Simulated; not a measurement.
# What a change does: single-point calculation on Ga₂O₃

System: Ga₂O₃ (P1, 10 atoms in the cell).
Method of run A: Kohn-Sham DFT of a periodic cell, PBE, built-in PAW, no spin polarisation.

The structure derives from an entry of the Crystallography Open Database. Text and figures count atoms from 1; the logs count them from 0 in places.

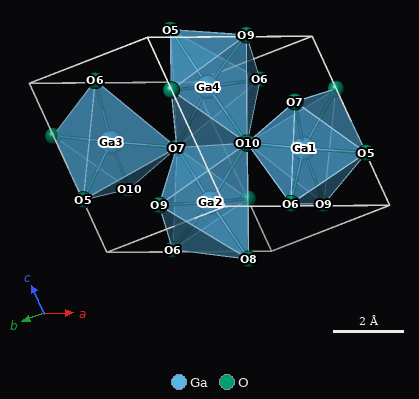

**Figure 1.** The structure as given in the input (polyhedral view of the cell of the calculation, set on other vectors, seen at an oblique angle; polyhedra are completed across the faces of the cell; atoms are numbered from 1 in the order of the input). An atom can appear more than once, as a periodic image.

Input file, run A:
```yaml
crystal:
  lattice:
    - [2.58793443, 1.46547069, 4.365175]
    - [-2.35918559, 1.54185987, 4.21336773]
    - [0.1805294, -3.3803639, 4.40909768]
  atoms:
    - { symbol: Ga, position: [0.32497161, 0.37031145, 0.35198282] }
    - { symbol: Ga, position: [0.14725398, 0.14440322, 0.1397379] }
    - { symbol: Ga, position: [0.64084405, 0.65813649, 0.6333663] }
    - { symbol: Ga, position: [0.84656126, 0.8593385, 0.85637709] }
    - { symbol: O, position: [0.55723111, 0.95958374, 0.24781688] }
    - { symbol: O, position: [0.24925324, 0.55421211, 0.94762607] }
    - { symbol: O, position: [0.95847097, 0.24754537, 0.54997002] }
    - { symbol: O, position: [0.44956687, 0.04089686, 0.75390591] }
    - { symbol: O, position: [0.74628567, 0.43622555, 0.08054474] }
    - { symbol: O, position: [0.07956124, 0.72934671, 0.43867228] }
hamiltonian:
  xc: pbe
  pseudopotentials: { kind: paw }
kpoints:
  mp_grid: { grid: [7, 7, 6] }
scf:
  occupations: { method: fermi_dirac, width: 0.05 }
basis:
  ecutwfc: "300 eV"
output:
  forces: true
  stress: true
  eigenvalues: true
  write_density: true
  write_potential: true
  elf: true
  volumetric_format: npy
```

Command:
```bash
dft run input.yaml --threads 4 --pin off --max-ram 11264MiB --backend cpu --events-out ev --progress --plain --runs-dir out
```

Hardware: 4 threads of Intel Xeon @ 2.90GHz (Ice Lake), 32 GiB of memory available, shared host.

Output, shortened to warnings, some set-up lines, iterations and results (run A):
```
Warning: basis.ecutwfc = 300 eV is below the records' recommended 420 eV, and the density's cutoff is lower with it unless basis.ecutrho_ratio is high enough to keep the records' density cutoff: compare with a run at a higher cutoff
Basis set: ecut = 300 eV, 1233 PW (Γ), exchange–correlation on 60×60×64 points (8 copies of the dense FFT grid, shifted against one another)
Symmetry: 1 space group operations
k-points: 148 of 294 (time reversal used)
Initial density: superposition of atomic densities (neutral atoms: chi_scale 0, normalization atom), corrected by the library's trained network
[...]
SCF iter   1: F=—  HF=-18534.755260 eV  |F-HF|=—  |Δ(HF+E_count)|=         —  Δρ=1.96e-2  dr2=9.83e-2  ethr=1.77e-3  ⟨swp⟩=6.2  Hψ=28031  notcnv=0  defer=132
SCF iter   2: F=—  HF=-18534.732860 eV  |F-HF|=—  |Δ(HF+E_count)|=   2.24e-2  Δρ=8.25e-3  dr2=1.51e-2  ethr=1.12e-4  ⟨swp⟩=2.0  Hψ=16596  notcnv=0  defer=667
SCF iter   3: F=—  HF=-18534.741103 eV  |F-HF|=—  |Δ(HF+E_count)|=   8.24e-3  Δρ=3.57e-3  dr2=3.22e-3  ethr=1.72e-5  ⟨swp⟩=1.0  Hψ=7325  notcnv=0  defer=667
SCF iter   4: F=—  HF=-18534.742783 eV  |F-HF|=—  |Δ(HF+E_count)|=   1.68e-3  Δρ=4.30e-4  dr2=1.69e-4  ethr=3.65e-6  ⟨swp⟩=2.0  Hψ=9493  notcnv=0  defer=667
SCF iter   5: F=—  HF=-18534.742747 eV  |F-HF|=—  |Δ(HF+E_count)|=   3.59e-5  Δρ=1.37e-4  dr2=1.89e-5  ethr=1.92e-7  ⟨swp⟩=2.0  Hψ=13665  notcnv=0  defer=667
SCF iter   6: F=—  HF=-18534.742759 eV  |F-HF|=—  |Δ(HF+E_count)|=   1.20e-5  Δρ=6.57e-5  dr2=3.84e-6  ethr=2.15e-8  ⟨swp⟩=2.0  Hψ=13182  notcnv=0  defer=667
SCF iter   7: F=—  HF=-18534.742758 eV  |F-HF|=—  |Δ(HF+E_count)|=   6.90e-7  Δρ=1.76e-5  dr2=3.43e-7  ethr=4.36e-9  ⟨swp⟩=2.0  Hψ=13646  notcnv=0  defer=667
SCF iter   8: F=-18534.742758 eV  HF=-18534.742758 eV  |F-HF|=3.76e-8  |Δ(HF+E_count)|=   1.75e-7  Δρ=6.39e-6  dr2=5.69e-8  ethr=1.14e-10  ⟨swp⟩=13.2  Hψ=52114  notcnv=0
SCF 1 converged in 8 iterations: F = -18534.742758 eV  dr2 = 5.69e-8
SCF converged after 8 iterations
Free energy (F): -18534.742758 eV
Harris-Foulkes:  -18534.742758 eV  (|F-HF|=3.76e-8)
Internal energy: -18534.742758 eV  (E = F + TS)
E sigma→0 (E₀):  -18534.742758 eV
Entropy (-TS):   -0.000000 eV (-0.000 meV/atom)
Fermi energy:    9.266532 eV
--- Per-component energies (eV) ---
  E_band       = -95.434819
  E_kinetic    = 1530.805694
  E_local      = -8876.668379  (includes V_loc(G=0)·N_el)
  E_nonlocal   = 2015.190801
  E_hartree    = 3985.541648
  E_xc         = -715.418739
  E_vxc        = -793.954477  (∫ρ·V_xc dr)
  E_paw        = -8947.356740  (= ΣΔE_a)
  E_vpaw       = -1941.940125  (= ΣTr[D̂ρ^β])
  E_aug_tail   = 0.054683  (compensation charges beyond the density's cutoff)
  E_ewald      = -7526.891728
  E_smearing   = -0.000000  (= −TS)
  E_closure    = -0.000000  (closes the sum)
  Σ components = -18534.742758   (vs F -18534.742758, Δ=0.00e0)
--- Forces (eV/Å), atoms counted from 1 ---
  atom   1  Ga     4.94657783     1.56304093    -0.66467076
  atom   2  Ga    -0.01417206    -0.44132881    -0.71009963
  atom   3  Ga    -0.18832103    -0.50869074    -1.09107141
  atom   4  Ga     0.56981607    -0.12980972     0.55634990
  atom   5  O     -0.05114937    -0.15367344    -0.51146682
  atom   6  O     -0.31095011     0.41383340    -0.25890379
  atom   7  O     -0.48578253    -0.96574388    -0.67548742
  atom   8  O      0.25596530    -0.08842977     0.76814453
  atom   9  O      0.03477604     0.67654204    -0.01569252
  atom  10  O     -4.75679537    -0.36574924     2.60290368
  max |Σ_I F_I| component: 3.52e-5 eV/Å
--- Stress (GPa, compression-positive) ---
        5.915099       3.221894      -9.627067
        3.221893     -22.779088       2.817946
       -9.627067       2.817946      12.301685
  P = ⅓ Tr σ = -1.5208 GPa (-15.208 kbar)
```

For run B the input was changed thus:
```diff
-  mp_grid: { grid: [7, 7, 6] }
+  mp_grid: { grid: [5, 5, 4] }
-basis:
-  ecutwfc: "300 eV"
-  write_density: true
-  write_potential: true
-  elf: true
-  volumetric_format: npy
```

Predict how the results change.

The free energy of run B is 315.2 meV per atom lower, the joint effect of these numerical settings. The gap on the mesh goes from 1.39 to 1.48 eV. The pressure goes from −1.52 to −0.60 GPa. The largest force goes from 5.435 to 4.970 eV/Å. The SCF takes 7 iterations against 8. The irreducible k-points go from 148 to 51. The plane waves at Γ go from 1233 to 2045. On the same kind of shared host run B took about 0.4 times as long.

Output, shortened to warnings, some set-up lines, iterations and results (run B):
```
Basis set: ecut = 420 eV, 2045 PW (Γ), exchange–correlation on 72×72×80 points (8 copies of the dense FFT grid, shifted against one another)
Symmetry: 1 space group operations
k-points: 51 of 100 (time reversal used)
Initial density: superposition of atomic densities (neutral atoms: chi_scale 0, normalization atom), corrected by the library's trained network
[...]
SCF iter   1: F=—  HF=-18537.894165 eV  |F-HF|=—  |Δ(HF+E_count)|=         —  Δρ=1.71e-3  dr2=1.81e-3  ethr=1.77e-3  ⟨swp⟩=6.0  Hψ=9900  notcnv=0  defer=38
SCF iter   2: F=—  HF=-18537.894444 eV  |F-HF|=—  |Δ(HF+E_count)|=   2.79e-4  Δρ=9.18e-4  dr2=4.91e-4  ethr=2.06e-6  ⟨swp⟩=2.0  Hψ=5457  notcnv=0  defer=143
SCF iter   3: F=—  HF=-18537.894839 eV  |F-HF|=—  |Δ(HF+E_count)|=   3.96e-4  Δρ=3.99e-4  dr2=1.60e-4  ethr=5.58e-7  ⟨swp⟩=2.0  Hψ=4013  notcnv=0  defer=51
SCF iter   4: F=—  HF=-18537.894860 eV  |F-HF|=—  |Δ(HF+E_count)|=   2.11e-5  Δρ=9.81e-5  dr2=8.25e-6  ethr=1.81e-7  ⟨swp⟩=2.0  Hψ=3564  notcnv=0  defer=51
SCF iter   5: F=—  HF=-18537.894867 eV  |F-HF|=—  |Δ(HF+E_count)|=   6.42e-6  Δρ=5.20e-5  dr2=2.57e-6  ethr=9.37e-9  ⟨swp⟩=2.0  Hψ=4767  notcnv=0  defer=51
SCF iter   6: F=—  HF=-18537.894868 eV  |F-HF|=—  |Δ(HF+E_count)|=   7.52e-7  Δρ=1.47e-5  dr2=2.38e-7  ethr=2.92e-9  ⟨swp⟩=2.0  Hψ=3561  notcnv=0  defer=51
SCF iter   7: F=-18537.894868 eV  HF=-18537.894868 eV  |F-HF|=1.03e-8  |Δ(HF+E_count)|=   9.74e-8  Δρ=8.01e-6  dr2=6.10e-8  ethr=1.14e-10  ⟨swp⟩=8.6  Hψ=10635  notcnv=0
SCF 1 converged in 7 iterations: F = -18537.894868 eV  dr2 = 6.10e-8
SCF converged after 7 iterations
Free energy (F): -18537.894868 eV
Harris-Foulkes:  -18537.894868 eV  (|F-HF|=1.03e-8)
Internal energy: -18537.894868 eV  (E = F + TS)
E sigma→0 (E₀):  -18537.894868 eV
Entropy (-TS):   -0.000000 eV (-0.000 meV/atom)
Fermi energy:    9.268247 eV
--- Per-component energies (eV) ---
  E_band       = -87.646641
  E_kinetic    = 1513.019929
  E_local      = -8874.322618  (includes V_loc(G=0)·N_el)
  E_nonlocal   = 2020.068616
  E_hartree    = 3982.686515
  E_xc         = -710.537691
  E_vxc        = -787.683656  (∫ρ·V_xc dr)
  E_paw        = -8941.932042  (= ΣΔE_a)
  E_vpaw       = -1924.106618  (= ΣTr[D̂ρ^β])
  E_aug_tail   = 0.014151  (compensation charges beyond the density's cutoff)
  E_ewald      = -7526.891728
  E_smearing   = -0.000000  (= −TS)
  E_closure    = -0.000000  (closes the sum)
  Σ components = -18537.894868   (vs F -18537.894868, Δ=0.00e0)
--- Forces (eV/Å), atoms counted from 1 ---
  atom   1  Ga     4.59387508     1.46788135    -0.45595013
  atom   2  Ga    -0.08612794    -0.42538104    -0.80494934
  atom   3  Ga    -0.14558848    -0.57327501    -1.03970937
  atom   4  Ga     0.57775924    -0.12025391     0.59641495
  atom   5  O      0.04168568    -0.14658125    -0.49101950
  atom   6  O     -0.38894015     0.47360095    -0.28537379
  atom   7  O     -0.61248171    -1.00478411    -0.61906490
  atom   8  O      0.21068554    -0.05688194     0.72625921
  atom   9  O      0.12512718     0.72082976    -0.06832175
  atom  10  O     -4.31605293    -0.33516394     2.44173669
  max |Σ_I F_I| component: 5.85e-5 eV/Å
--- Stress (GPa, compression-positive) ---
        6.014970       3.135814      -9.234121
        3.135814     -21.101634       3.287929
       -9.234123       3.287930      13.284954
  P = ⅓ Tr σ = -0.6006 GPa (-6.006 kbar)
```

The two runs side by side:

| quantity | run A | run B |
| --- | --- | --- |
| outcome | converged | converged |
| free energy per atom (eV) | −1853.4743 | −1853.7895 |
| gap on the mesh (eV) | 1.39 | 1.48 |
| pressure (GPa) | −1.52 | −0.60 |
| largest force (eV/Å) | 5.435 | 4.970 |
| SCF iterations | 8 | 7 |
| irreducible k-points | 148 | 51 |
| plane waves at Γ | 1233 | 2045 |
| wall time (shared host) | 12 s | 4.7 s |

For run A: Warnings: the cutoff is below the recommended one.
